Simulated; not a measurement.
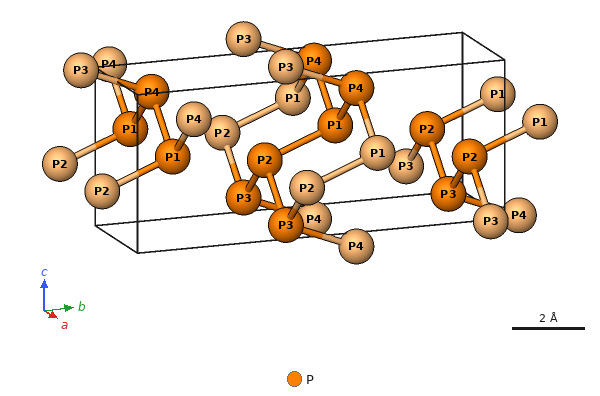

The input geometry of run 1 (ball-and-stick view of the cell 2 times as large as that of the calculation, set on its symmetry axes, seen slightly off an axis; neighbours outside the cell are drawn fainter; atoms are numbered from 1 in the order of the input). An atom can appear more than once, as a periodic image.

**P: a changed input and its effect**

System: P (Cmce, 4 atoms in the cell).
Method of run 1: Kohn-Sham DFT of a periodic cell, PBE, JTH PAW, no spin polarisation (unnamed code).

The structure derives from a Materials Project entry. Text and figures count atoms from 1; the logs count them from 0 in places.

## The input, run 1
```yaml
crystal:
  lattice:
    - [1.6477431241, -5.4650377251, 0.0]
    - [1.6477431241, 5.4650377251, 0.0]
    - [0.0, 0.0, 4.54363559]
  atoms:
    - { symbol: P, position: [0.90414313, 0.09585687, 0.58881517] }
    - { symbol: P, position: [0.09585687, 0.90414313, 0.41118483] }
    - { symbol: P, position: [0.59585687, 0.40414313, 0.08881517] }
    - { symbol: P, position: [0.40414313, 0.59585687, 0.91118483] }
hamiltonian:
  xc: pbe
  pseudopotentials: { kind: paw, source: jth }
kpoints:
  mp_grid: { grid: [8, 8, 6] }
scf:
  occupations: { method: fermi_dirac, width: 0.05 }
output:
  forces: true
  stress: true
  eigenvalues: true
  write_density: true
  write_potential: true
  elf: true
  volumetric_format: npy
relax:
  f_tol: 0.01
  max_steps: 40
  cell: { stress_tol: 0.05 }
```

Command:
```bash
dft run input.yaml --threads 2 --pin off --max-ram 5632MiB --backend cpu --events-out ev --progress --plain --runs-dir out
```

Hardware: 2 threads of Arm Neoverse V2, 24 GiB of memory available, shared host.

## Output, shortened to warnings, some set-up lines, iterations and results (run 1)
```
Warning: [file] the checks of this P dataset prove no rule for summing its radial tables, as where they were carried onto another mesh than they were made on, and Gregory's rule is taken, under which a leading mesh point left out moves its sums only by what lay on the interval it spanned. That does not make them correct, and they differ from Quantum ESPRESSO's on this file; a re-export a fraction …
Basis set: ecut = 840 eV, 4519 PW (Γ), exchange–correlation on 108×108×90 points (8 copies of the dense FFT grid, shifted against one another)
Symmetry: 8 space group operations
k-points: 84 of 384
Initial density: superposition of atomic densities (chi_scale 0.1, normalization cell)
[...]
SCF iter   1: F=—  HF=-3022.465241 eV  |F-HF|=—  |Δ(HF+E_count)|=         —  Δρ=3.86e-2  dr2=8.34e-1  ethr=3.10e-3  ⟨swp⟩=13.3  Hψ=14191  notcnv=0
SCF iter   2: F=—  HF=-3022.316141 eV  |F-HF|=—  |Δ(HF+E_count)|=   1.49e-1  Δρ=1.79e-2  dr2=1.52e-1  ethr=3.10e-3  ⟨swp⟩=1.8  Hψ=2166  notcnv=0
SCF iter   3: F=—  HF=-3022.293007 eV  |F-HF|=—  |Δ(HF+E_count)|=   2.31e-2  Δρ=1.61e-3  dr2=1.81e-3  ethr=7.58e-4  ⟨swp⟩=2.1  Hψ=1519  notcnv=0
SCF iter   4: F=—  HF=-3022.293436 eV  |F-HF|=—  |Δ(HF+E_count)|=   4.29e-4  Δρ=4.77e-4  dr2=2.15e-4  ethr=9.03e-6  ⟨swp⟩=3.5  Hψ=2588  notcnv=0
SCF iter   5: F=—  HF=-3022.293388 eV  |F-HF|=—  |Δ(HF+E_count)|=   4.77e-5  Δρ=2.05e-4  dr2=2.38e-5  ethr=1.08e-6  ⟨swp⟩=2.1  Hψ=1813  notcnv=0
[... 35 lines ...]
SCF iter   4: F=—  HF=-3022.312024 eV  |F-HF|=—  |Δ(HF+E_count)|=   8.94e-7  Δρ=3.55e-6  dr2=6.80e-10  ethr=2.60e-11  ⟨swp⟩=2.0  Hψ=2017  notcnv=0
SCF iter   5: F=—  HF=-3022.312025 eV  |F-HF|=—  |Δ(HF+E_count)|=   1.35e-7  Δρ=7.52e-7  dr2=1.66e-10  ethr=3.40e-12  ⟨swp⟩=2.0  Hψ=2017  notcnv=0
SCF iter   6: F=-3022.312025 eV  HF=-3022.312025 eV  |F-HF|=4.55e-13  |Δ(HF+E_count)|=   4.15e-9  Δρ=2.02e-7  dr2=2.82e-11  ethr=1.00e-12  ⟨swp⟩=9.1  Hψ=9352  notcnv=0
SCF 6 converged in 6 iterations: F = -3022.312025 eV  dr2 = 2.82e-11
relax step   6: F+E_penalty+E_count = -3022.31202452 eV  Δ(F+E_penalty+E_count) = -3.183e-4 eV  max|allowed force component| = 1.962e-3 eV/Å  Δτ_max = 0.0000 Å  P = +0.002 …
basis re-selected at this cell: Δ(F+E_penalty+E_count) = -3.183e-4 eV, ΔP = +0.004 GPa vs the last step (what re-selecting the basis moved, of the pressure what is left beyond the Pulay correction that the steps carried, after the strain that the cell walked since its last selection, with what the …
SCF converged after 6 iterations
Free energy (F): -3022.312025 eV
Harris-Foulkes:  -3022.312025 eV  (|F-HF|=4.55e-13)
Internal energy: -3022.311696 eV  (E = F + TS)
E sigma→0 (E₀):  -3022.311860 eV
Entropy (-TS):   -0.000328 eV (-0.082 meV/atom)
Fermi energy:    6.319806 eV
--- Per-component energies (eV) ---
  E_band       = -7.466284
  E_kinetic    = 271.699566
  E_local      = -410.813386  (includes V_loc(G=0)·N_el)
  E_nonlocal   = 184.705625
  E_hartree    = 109.571580
  E_xc         = -244.657929
  E_vxc        = -260.882112  (∫ρ·V_xc dr)
  E_paw        = -2277.097801  (= ΣΔE_a)
  E_vpaw       = -11.319101  (= ΣTr[D̂ρ^β])
  E_aug_tail   = -0.000083  (compensation charges beyond the density's cutoff)
  E_ewald      = -655.719269
  E_smearing   = -0.000328  (= −TS)
  E_closure    = -0.000000  (closes the sum)
  Σ components = -3022.312025   (vs F -3022.312025, Δ=0.00e0)
--- Forces (eV/Å), atoms counted from 1 ---
  atom   1  P      0.00000000    -0.00196247    -0.00149825
  atom   2  P     -0.00000000     0.00196247     0.00149825
  atom   3  P      0.00000000     0.00196247    -0.00149825
  atom   4  P     -0.00000000    -0.00196247     0.00149825
  max |Σ_I F_I| component: 1.73e-18 eV/Å
--- Stress (GPa, compression-positive) ---
        0.004852      -0.000000       0.000000
       -0.000000      -0.003597      -0.000000
        0.000000      -0.000000       0.005775
  P = ⅓ Tr σ = 0.0023 GPa (0.023 kbar)
--- Relaxed structure (5 steps of the walk, 5 accepted, 1 SCFs on fresh bases) ---
  F+E_penalty+E_count = -3022.31202452 eV   max|allowed force component| = 1.962e-3 eV/Å   (the final SCF, on the basis selected at the relaxed cell)
  cell:  # Å, volume = 85.2839 Å³
    - [1.6556852234074433, -5.6446027182018215, -8.25459117747816e-19]
    - [1.6556852234074433, 5.6446027182018215, -8.254591177478359e-19]
[...]
```

For run 2 the input was changed thus:
```diff
-  pseudopotentials: { kind: paw, source: jth }
+  pseudopotentials: { kind: nc, accuracy: stringent }
```

What does this change do to the results?

The total energies belong to different models, so their difference says nothing on which is more stable or more accurate. The volume per atom goes from 21.32 to 21.29 Å³. The SCF takes 30 iterations over all geometry steps against 33. On the same kind of shared host run 2 took about 0.6 times as long.

## Output, shortened to warnings, some set-up lines, iterations and results (run 2)
```
Warning: The stringent table, which hamiltonian.pseudopotentials names, holds the potential of the library's standard table for P (one content_sha256, or a second file that the publisher made of the same generator input, which states another). The run takes no other species from the library, so that hamiltonian.pseudopotentials.accuracy: standard would change no potential of it. The deck needs no …
Basis set: ecut = 598.650497 eV, 2733 PW (Γ), exchange–correlation on 96×96×80 points (8 copies of the dense FFT grid, shifted against one another)
Symmetry: 8 space group operations
k-points: 84 of 384
Initial density: superposition of atomic densities (chi_scale 0.1, normalization cell)
[...]
SCF iter   1: F=—  HF=-753.856102 eV  |F-HF|=—  |Δ(HF+E_count)|=         —  Δρ=3.85e-2  dr2=8.27e-1  ethr=3.10e-3  ⟨swp⟩=7.1  Hψ=8645  notcnv=0
SCF iter   2: F=—  HF=-753.716462 eV  |F-HF|=—  |Δ(HF+E_count)|=   1.40e-1  Δρ=1.80e-2  dr2=1.55e-1  ethr=3.10e-3  ⟨swp⟩=1.0  Hψ=1848  notcnv=0
SCF iter   3: F=—  HF=-753.693834 eV  |F-HF|=—  |Δ(HF+E_count)|=   2.26e-2  Δρ=1.26e-3  dr2=9.45e-4  ethr=7.77e-4  ⟨swp⟩=2.0  Hψ=1495  notcnv=0
SCF iter   4: F=—  HF=-753.694417 eV  |F-HF|=—  |Δ(HF+E_count)|=   5.83e-4  Δρ=3.90e-4  dr2=9.85e-5  ethr=4.73e-6  ⟨swp⟩=2.1  Hψ=2028  notcnv=0
SCF iter   5: F=—  HF=-753.694406 eV  |F-HF|=—  |Δ(HF+E_count)|=   1.07e-5  Δρ=7.57e-5  dr2=3.01e-6  ethr=4.92e-7  ⟨swp⟩=2.4  Hψ=1907  notcnv=0
[... 32 lines ...]
SCF iter   3: F=—  HF=-753.715207 eV  |F-HF|=—  |Δ(HF+E_count)|=   4.75e-8  Δρ=2.64e-6  dr2=1.61e-9  ethr=2.77e-11  ⟨swp⟩=2.2  Hψ=1932  notcnv=0
SCF iter   4: F=—  HF=-753.715207 eV  |F-HF|=—  |Δ(HF+E_count)|=   8.12e-9  Δρ=5.73e-7  dr2=1.04e-10  ethr=8.04e-12  ⟨swp⟩=2.5  Hψ=1959  notcnv=0
SCF iter   5: F=-753.715207 eV  HF=-753.715207 eV  |F-HF|=1.17e-11  |Δ(HF+E_count)|=  3.30e-10  Δρ=1.79e-7  dr2=2.00e-11  ethr=1.00e-12  ⟨swp⟩=8.3  Hψ=7313  notcnv=0
SCF 6 converged in 5 iterations: F = -753.715207 eV  dr2 = 2.00e-11
relax step   6: F+E_penalty+E_count = -753.71520743 eV  Δ(F+E_penalty+E_count) = -1.177e-4 eV  max|allowed force component| = 5.438e-3 eV/Å  Δτ_max = 0.0000 Å  P = +0.018 GPa …
basis re-selected at this cell: Δ(F+E_penalty+E_count) = -1.177e-4 eV, ΔP = +0.002 GPa vs the last step (what re-selecting the basis moved, of the pressure what is left beyond the Pulay correction that the steps carried, after the strain that the cell walked since its last selection, with what the …
SCF converged after 5 iterations
Free energy (F): -753.715207 eV
Harris-Foulkes:  -753.715207 eV  (|F-HF|=1.17e-11)
Internal energy: -753.714837 eV  (E = F + TS)
E sigma→0 (E₀):  -753.715022 eV
Entropy (-TS):   -0.000370 eV (-0.092 meV/atom)
Fermi energy:    6.337126 eV
--- Per-component energies (eV) ---
  E_band       = -7.016322
  E_kinetic    = 271.723721
  E_local      = -365.226422  (includes V_loc(G=0)·N_el)
  E_nonlocal   = 110.525506
  E_hartree    = 108.524254
  E_xc         = -222.127692
  E_vxc        = -241.087671  (∫ρ·V_xc dr)
  E_ewald      = -657.134204
  E_smearing   = -0.000370  (= −TS)
  E_closure    = 0.000000  (closes the sum)
  Σ components = -753.715207   (vs F -753.715207, Δ=0.00e0)
--- Forces (eV/Å), atoms counted from 1 ---
  atom   1  P      0.00000000    -0.00049273    -0.00543769
  atom   2  P     -0.00000000     0.00049273     0.00543769
  atom   3  P      0.00000000     0.00049273    -0.00543769
  atom   4  P     -0.00000000    -0.00049273     0.00543769
  max |Σ_I F_I| component: 1.30e-18 eV/Å
--- Stress (GPa, compression-positive) ---
        0.012732      -0.000000       0.000000
       -0.000000       0.001128      -0.000000
        0.000000      -0.000000       0.041465
  P = ⅓ Tr σ = 0.0184 GPa (0.184 kbar)
--- Relaxed structure (5 steps of the walk, 5 accepted, 1 SCFs on fresh bases) ---
  F+E_penalty+E_count = -753.71520743 eV   max|allowed force component| = 5.438e-3 eV/Å   (the final SCF, on the basis selected at the relaxed cell)
  cell:  # Å, volume = 85.1529 Å³
    - [1.6561387222750872, -5.639884835749821, -7.612037674161049e-19]
    - [1.6561387222750872, 5.639884835749821, -7.612037674161282e-19]
    - [-2.0990119626583543e-18, -9.700095290046629e-33, 4.5582972479077055]
  atoms:
    - { symbol: P, position: [0.9058698295209715, 0.09413017047902855, 0.5862460577202067] }
    - { symbol: P, position: [0.09413017047902855, 0.9058698295209715, 0.4137539422797935] }
    - { symbol: P, position: [0.5941301704790284, 0.40586982952097156, 0.0862460577202065] }
[...]
```

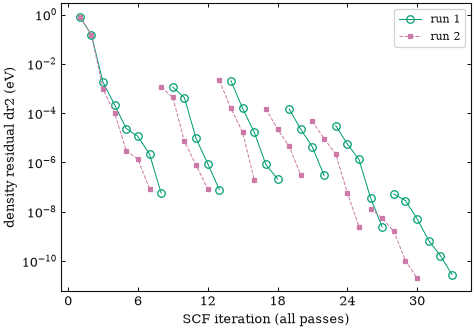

Convergence of the two runs: density residual dr2 against the SCF iteration. A break in a curve parts two SCF passes. Run 1 takes 33 iterations in all, and run 2 takes 30.

## The two runs side by side

```tsv
quantity	run 1	run 2
outcome	converged	converged
free energy per atom (eV)	−755.5780	−188.4288
gap on the mesh (eV)	0.15	0.12
pressure (GPa)	0.00	0.02
volume per atom (Å³)	21.32	21.29
largest force (eV/Å)	0.002	0.005
SCF iterations	33	30
irreducible k-points	84	84
wall time (shared host)	50 s	30 s
```
